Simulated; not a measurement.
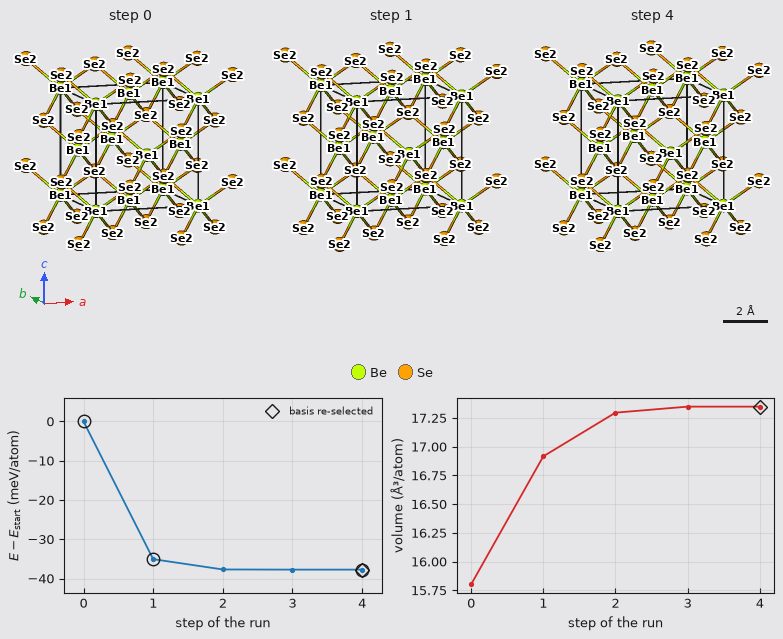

Frames of a relaxation of solid BeSe (set up in F-43m), marked on the history of the run. Style: ball-and-stick. Shown: the conventional cell (4 times the calculation's cell), slightly off an axis. Lengths and directions refer to the drawn axes.

Method: DFT, PBE, all-electron LAPW, scalar-relativistic; changed: basis.xc_grid = 1.

Input file:
```yaml
crystal:
  lattice:
    - [0.0, 2.5093921886, 2.5093921886]
    - [2.5093921886, 0.0, 2.5093921886]
    - [2.5093921886, 2.5093921886, 0.0]
  atoms:
    - { symbol: Be, position: [0.0, 0.0, 0.0] }
    - { symbol: Se, position: [0.25, 0.25, 0.25] }
kpoints:
  mp_grid: { grid: [8, 8, 8] }
scf:
  occupations: { method: fermi_dirac, width: 0.02 }
hamiltonian:
  xc: pbe
  pseudopotentials: { kind: all_electron, lapw: { basis_error: 0.001 } }
output:
  forces: true
  stress: true
relax:
  f_tol: 0.005
  max_steps: 80
  cell: {}
basis:
  xc_grid: 1
```

Launched with:
```bash
dft run input.yaml --threads 1 --pin off --max-ram 2048MiB --backend cpu --events-out ev --progress --plain --runs-dir out
```

What happens along the run?

No atom moves by more than 0.005 Å relative to the cell. Cell: a = b = c 5.019 → 5.178 Å (+3.2 %). Volume +9.8 %. Some distances before and after: Be1–Se2 2.173 → 2.242 Å. The space group stays F-43m (No. 216). After 3 accepted moves (4 points after the start) the energy has fallen by 37.7 meV per atom. All forces vanish by symmetry, so only the cell relaxes. The pressure goes from 8.42 to 0.01 GPa. The SCF was repeated once at an unchanged geometry on a basis and grid sized afresh for the cell, which shifted the energy by less than 0.05 meV per atom at most. The run took of the order of 19 core-seconds on a shared host. From step 0 to 1: volume +7.1 %, energy −35.1 meV per atom. From step 1 to 4: volume +2.6 %, energy −2.7 meV per atom.

```csv
step,"E − E(0), meV/atom","pressure, GPa","volume, Å³/atom",note
0,0.00,8.42,15.802,
1,-35.07,2.00,16.916,
2,-37.69,0.24,17.297,
3,-37.73,0.01,17.349,
4,-37.73,0.01,17.349,"same geometry, new basis"
```
